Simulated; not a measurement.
Input structure:

```cif
data_structure
_symmetry_space_group_name_H-M 'P m -3 m'
_symmetry_Int_Tables_number 221
_cell_length_a 3.9003
_cell_length_b 3.9003
_cell_length_c 3.9003
_cell_angle_alpha 90.000
_cell_angle_beta 90.000
_cell_angle_gamma 90.000
_cell_volume 59.33
loop_
_atom_site_label
_atom_site_type_symbol
_atom_site_symmetry_multiplicity
_atom_site_Wyckoff_symbol
_atom_site_fract_x
_atom_site_fract_y
_atom_site_fract_z
_atom_site_occupancy
Ti1 Ti 1 a 0.00000 0.00000 0.00000 1
Pt1 Pt 3 c 0.00000 0.50000 0.50000 1
```

Interpret the file: composition, symmetry and coordination.

Answer. The stoichiometry is TiPt$_{3}$. Space group: Pm-3m (No. 221). Lattice: primitive cubic. The prototype is Cu₃Au (L1₂) type. Cell content 1 Ti, 3 Pt; Z = 1. The Ti atoms are each bonded to twelve Pt in a cuboctahedral arrangement at 2.76 Å. Each Pt atom is coordinated by eight Pt and four Ti in a cuboctahedral arrangement (2.76 Å to Pt, 2.76 Å to Ti). The bonds build a three-dimensional framework.

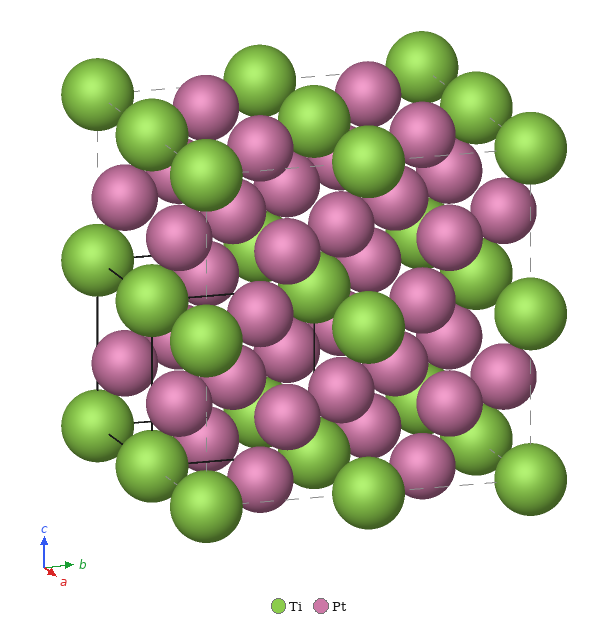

Spheres-only model, viewed slightly off an axis. The solid frame is a single conventional unit cell within a 2×2×2 block. Colours: titanium green, platinum pink.

Starting structure: a structure as deposited in the Crystallography Open Database, with elements exchanged, so it need not be a known form of the compound. The geometry comes from a coarse first relaxation with DFT PBEsol, scalar-relativistic, plane waves, PAW.

Time and hardware: the PBEsol cell relaxation behind this (4 atoms in its input) took 8 s on one thread of Intel Xeon 6975P-C (Granite Rapids), with a peak memory of 0.43 GiB. Command: `dft run input.yaml --threads 1 --pin off --max-ram 2560MiB --backend cpu --events-out ev --progress --plain --runs-dir out`. The host was shared with other jobs. The program was a development build.
